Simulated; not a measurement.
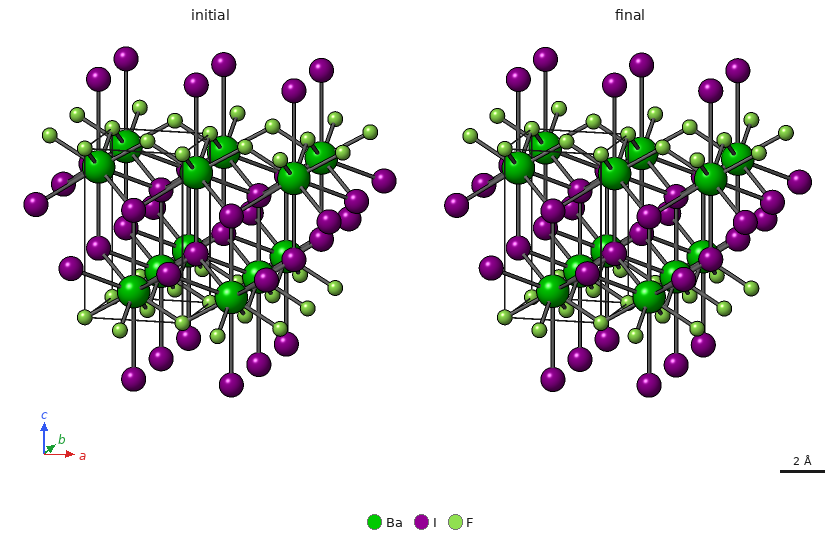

The structure of solid BaIF (set up in P4/nmm) before (left) and after (right) a relaxation, at one scale.

Style: ball-and-stick. Shown: the cell of the calculation, repeated 2 × 2 × 1 with one cell outlined, slightly off an axis.

Method: DFT PBE+D3(BJ), scalar-relativistic, plane waves, PAW.

Input
```yaml
crystal:
  lattice:
    - [4.70410585, 0.0, 0.0]
    - [0.0, 4.70410585, 0.0]
    - [0.0, 0.0, 8.00429726]
  atoms:
    - { symbol: Ba, position: [0.0, 0.5, 0.83067256] }
    - { symbol: Ba, position: [0.5, 0.0, 0.16932744] }
    - { symbol: I, position: [0.5, 0.0, 0.6508261] }
    - { symbol: I, position: [0.0, 0.5, 0.3491739] }
    - { symbol: F, position: [0.5, 0.5, 0.0] }
    - { symbol: F, position: [0.0, 0.0, 0.0] }
basis:
  ecutwfc: 420
kpoints:
  mp_grid: { grid: [6, 6, 4] }
hamiltonian:
  xc: pbe
  dispersion: d3bj
scf:
  occupations: { method: gaussian, width: 0.02 }
output:
  forces: true
  stress: true
  eigenvalues: true
  write_density: true
  write_potential: true
  elf: true
  volumetric_format: npy
relax:
  adjacent_minimum: "off"
  f_tol: 0.01
  max_steps: 80
  cell: { stress_tol: 0.05 }
```

Launched with:
```bash
dft run input.yaml --threads 1 --pin off --max-ram 2048MiB --backend cpu --events-out ev --progress --plain --runs-dir out
```

### What changed between the two?

The largest moves relative to the cell, 0.024 Å, are those of I3 and I4. I3 goes along −c. By element the largest moves are I 0.024 Å, Ba 0.023 Å. F stays in place. Cell: a = b 4.704 → 4.632 Å (−1.5 %), c 8.004 → 7.985 Å (−0.2 %). Volume −3.3 %. Near-neighbour distances that change, for instance: Ba1–I4 3.854 → 3.797 Å, Ba1–I3 3.624 → 3.577 Å, Ba1–I4 (another image) 4.150 → 4.187 Å, Ba1–F5 2.715 → 2.694 Å. The space group stays P4/nmm (No. 129). Over 4 accepted moves (6 points after the start) the energy falls by 3.8 meV per atom. Largest force component: 0.0093 eV/Å at the start, 0.0016 eV/Å at the end. Pressure: −1.07 GPa at the start and 0.00 GPa at the end. At 2 points the geometry stayed and the basis and grid were re-selected for the new cell (energy shift of 0.6 meV per atom at most each time).

Run time: the PBE+D3(BJ) cell relaxation behind this (6 atoms in its input) took 2.6 min of wall time on one thread of Arm Neoverse V1, with a peak memory of 0.51 GiB. The host was shared with other jobs. The program was a development build.
